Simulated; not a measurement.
The structure in question:

```
Ga P
1.0
     5.43845    0.00000    0.00000
    -2.71923    6.08037    0.00000
     0.00000    0.00000   25.94467
Ga P
10 9
Direct
  0.70000 0.40000 0.28908
  0.40000 0.80000 0.33595
  0.10000 0.20000 0.38282
  0.80000 0.60000 0.42969
  0.50000 0.00000 0.47656
  0.20000 0.40000 0.52344
  0.90000 0.80000 0.57031
  0.60000 0.20000 0.61718
  0.30000 0.60000 0.66405
  0.00000 0.00000 0.71092
  0.80000 0.10000 0.31251
  0.50000 0.50000 0.35938
  0.20000 0.90000 0.40626
  0.90000 0.30000 0.45313
  0.60000 0.70000 0.50000
  0.30000 0.10000 0.54687
  0.00000 0.50000 0.59374
  0.70000 0.90000 0.64062
  0.40000 0.30000 0.68749
```

> Summarise the structure in words.

The stoichiometry is Ga10P9. Content of the cell: 10 Ga, 9 P (Z = 1). Counting contacts within bonding distance, the coordination numbers are Ga 2 to 4 (mean 3.4) and P 3 to 4 (mean 3.8). The contacts within bonding distance build Ga10P9 layers parallel to (001).

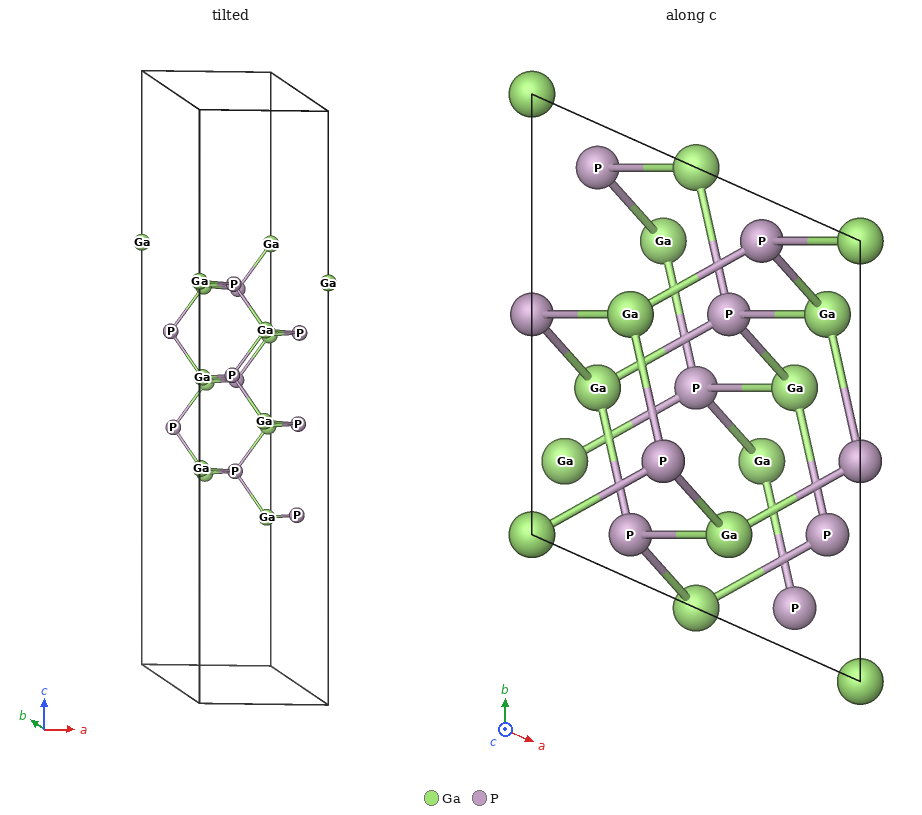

The image is a ball-and-stick drawing of a crystal, viewed slightly off an axis and along the c axis. The frame is the simulation cell; atoms at its boundary are shown with their periodic copies.

The structure was taken from a structure based on an entry of the Crystallography Open Database, from which, or from its relaxed cell, a slab was cut. Earlier steps of the study, as a rule a relaxation of our own, may have changed the cell and positions, so they can lie some per cent off the listed ones. It was run through an electronic-structure code as a DFT input.

At this level of theory the run's own cell isn't at rest (forces up to 1.0 eV/Å), so its distances can differ from those at equilibrium, the more so the softer the solid.

Cost: the PBEsol single point behind this (19 atoms in its input) took 2.4 min (wall time) on 2 threads of Intel Xeon Platinum 8259CL (Skylake/Cascade Lake), with a peak memory of 2 GiB. Command: `dft run input.yaml --threads 2 --pin off --max-ram 5120MiB --backend cpu --events-out ev --progress --plain --runs-dir out`. The host was shared, and the program was a development build.
